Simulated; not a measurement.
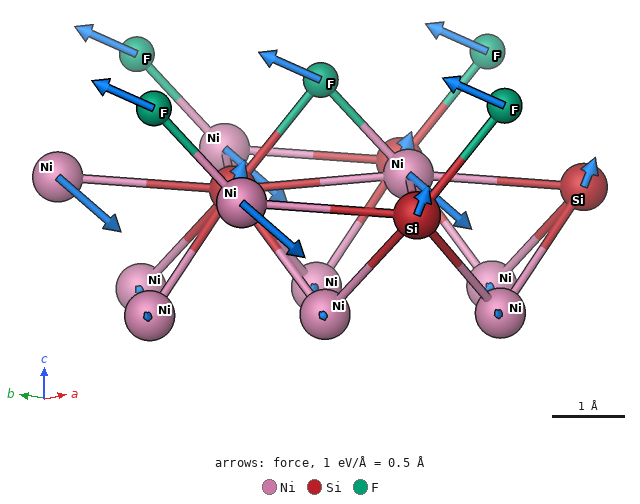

Starting geometry of a slab of composition Si3Ni9F (cut from the Pm-3m phase) with the computed forces as blue arrows. A ball-and-stick model of the atoms within 4.2 Å of the atom that moves most (axes of the 2 × 2 repeat of the cell, outlined in the plane, without the vacuum), seen from a free direction.

Case: F put at a bridge Ni-Si site. The slab is the (1 0 0) face of SiNi3 with F on it. 6 atoms are held fixed.

The calculation used DFT PBEsol, scalar-relativistic, plane waves, PAW. Set-up: plane-wave cutoff 420 eV; k-point mesh 8 × 8 × 1; occupations gaussian; smearing width 0.1 eV; no spin polarisation; dipole correction; atoms relaxed in a fixed cell; force threshold 0.03 eV/Å; at most 70 steps.

What follows when this structure is relaxed?

It isn't relaxed: the largest force vector, on a Ni atom, is 2.39 eV/Å. The final displacements follow the starting forces only in part (cosine between the two patterns 0.65). After 10 accepted moves (11 points after the start) the energy has fallen by 0.617 eV per cell of the calculation. Largest force component left free by the constraints: 1.6 eV/Å at the start, 0.025 eV/Å at the end. The line search rejected the trial step at point 8 of the run, counted from 0. The largest move is that of the F atom, 1.24 Å at 81° to the normal (+c side). By element the largest moves are F 1.24 Å, Ni 0.15 Å, Si 0.08 Å. The cell doesn't change. Near-neighbour distances that change, for instance: F–Ni 1.815 → 2.970 Å, F–Si 1.965 → 1.643 Å, Ni–Ni 2.480 → 2.381 Å, Ni–Si 2.343 → 2.408 Å. Near contacts open: F–Ni (1.81 → 2.97 Å). Bond angles that change, for instance: Si–Ni–Si 170.8° → 178.2°. The run took 7.5 min on 4 threads of Arm Neoverse V1, with other jobs on the host, peak memory 1.4 GiB.

Limits of the set-up: the cell has an odd number of electrons but was run without spin polarisation; the periodic images lie only 3.5 Å apart, so the values are limited by the cell's size.
